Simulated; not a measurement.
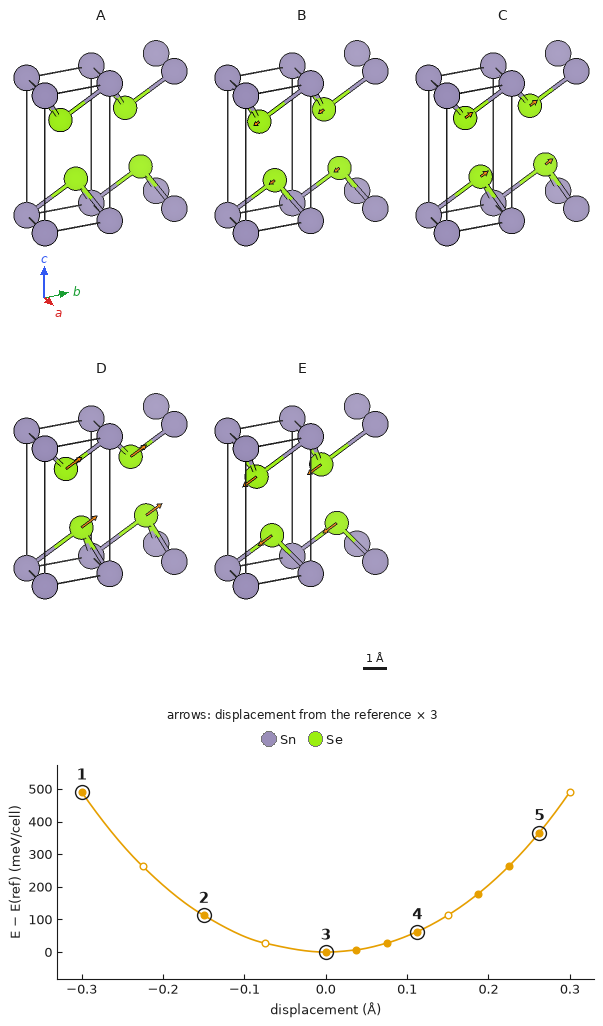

Energy scan for solid SnSe$_{2}$ (P-3m1), in which the whole Se sublattice is shifted rigidly, towards the nearest copy of atom 1 (Sn) at 2.682 Å, all else fixed. The frames are shuffled; the numbered points of the plot belong to them. Hollow markers are points alike by symmetry, not computed again. A ball-and-stick model of the cell of the calculation, repeated 1 × 2 × 1 with one cell outlined, seen slightly off an axis. Orange arrows: displacements from the reference.

Level of theory: DFT PBE, scalar-relativistic, plane waves, PAW. Set-up: plane-wave cutoff 420 eV; k-point mesh 12 × 12 × 6; occupations gaussian; smearing width 0.05 eV; no spin polarisation. Energies (free energies at the smearing named) are counted from the cell as listed in its source, which wasn't relaxed.

### Which frame belongs to which numbered point?

Point 1 is frame D (the displacement −0.30 Å, 491 meV/cell); 2 is frame C (the displacement −0.15 Å, 113 meV/cell); 3 is frame A (the displacement 0.00 Å, 0 meV/cell); 4 is frame B (the displacement 0.1125 Å, 63 meV/cell); 5 is frame E (the displacement 0.2625 Å, 366 meV/cell). The lowest computed point lies at the displacement 0.00 Å (0 meV/cell). The end points stand at 491 meV/cell (−0.30 Å) and 491 meV/cell (0.30 Å). A fit over the points gives a curvature at zero of about 9.8 eV/Å² per cell. The well is symmetric. At the highest point the shortest interatomic distance is 2.38 Å, against 2.68 Å in the reference. The distortion takes the space group from P-3m1 to Cm.

Limits of the set-up: without a dispersion correction the spacing of layers or molecules that only dispersion holds together is unreliable.

Run times: 9 of the runs behind this (PBE single point; inputs of 3 atoms) took 14 to 42 s of wall time each (median 34 s), on one thread of Arm Neoverse V1 or Arm Neoverse V2. Launch command: `dft run input.yaml --threads 1 --pin off --max-ram 2560MiB --backend cpu --events-out ev --progress --plain --runs-dir out`. The hosts were shared, and the program was a development build.
